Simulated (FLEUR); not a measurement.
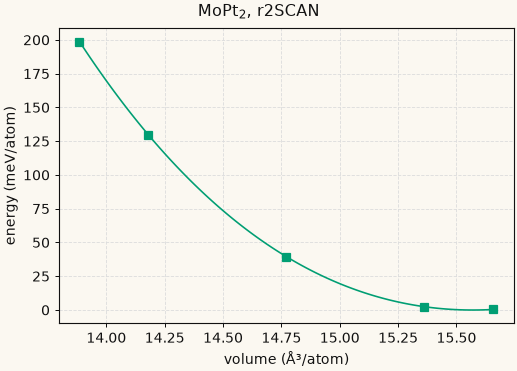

The plot gives the computed energy against volume for MoPt₂, space group Immm (No. 71).

The given structure:
```cif
data_structure
_symmetry_space_group_name_H-M 'P 1'
_symmetry_Int_Tables_number 1
_cell_length_a 4.7630
_cell_length_b 4.7630
_cell_length_c 4.7630
_cell_angle_alpha 146.467
_cell_angle_beta 131.467
_cell_angle_gamma 60.281
_cell_volume 44.31
loop_
_atom_site_label
_atom_site_type_symbol
_atom_site_fract_x
_atom_site_fract_y
_atom_site_fract_z
_atom_site_occupancy
Pt1 Pt 0.35300 0.35300 0.00000 1
Pt2 Pt 0.64700 0.64700 0.00000 1
Mo1 Mo 0.00000 0.00000 0.00000 1
```

Computed with FLEUR MaX-R8.1 (later development tree): all-electron LAPW DFT, no spin polarisation; energies at scaled volumes of the given cell, shape and fractions fixed, counted from the fit's minimum, third-order Birch-Murnaghan fit. Level: r2SCAN.

k mesh 12×12×12; occupations Fermi–Dirac; smearing width 0.05 eV; potentials all electron; program settings basis FLAPW, kmax 4.76 1/bohr.

This calculation gives: equilibrium volume 15.57 Å³/atom and bulk modulus 279 GPa.

Now the level changes from r2SCAN to LDA. How do these quantities change?

The equilibrium volume falls from 15.57 to 15.05 Å³/atom (−3.3 %) and the bulk modulus rises from 279 to 305 GPa (+9.3 %).

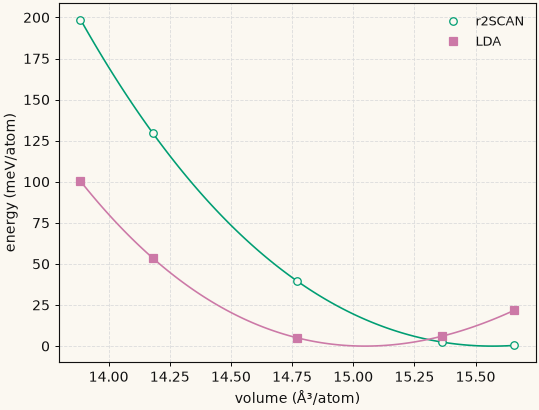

The two results together.

For both, limits of the calculation: spin-orbit coupling left out, heavy elements; the atomic fractions, and in a volume scan the shape, are frozen while scaling, which makes layered, chain and framework solids too stiff.

V0 and the bulk modulus come from third-order Birch–Murnaghan fits.
